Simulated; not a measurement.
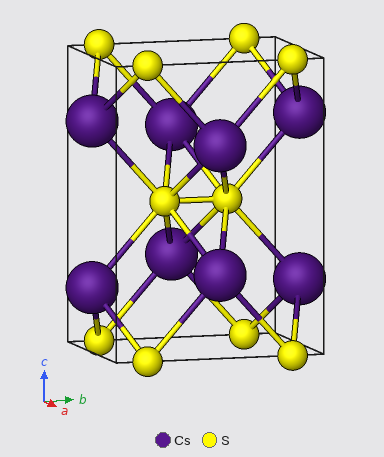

We look at a ball-and-stick model of the crystal slightly off an axis. Thin lines show the conventional unit cell, with boundary atoms drawn in all their periodic places.

Connected in the drawing: Cs–S up to 4.43 Å, S–S up to 2.44 Å (cut-off distances).

Q: What ratio of elements does the structure have?

A: CsS. The cell holds 4 Cs, 4 S, counting shared atoms by their share.

Q: What are the crystal system and the lattice centring?

A: Body-centred orthorhombic.

Q: Which space group does it belong to?

A: Immm (No. 71), with Cs on 4j and S on 4g.

Q: What is S bonded to?

A: Six Cs and one S.

The model was built from a structure as deposited in the Crystallography Open Database. Earlier steps of the study may have refined or changed the cell and positions. The program was used for an electronic-structure calculation on it.

Timing: the LDA single point behind this (4 atoms in its input) took 4 s on one thread (processor not recorded). The program was a development build.
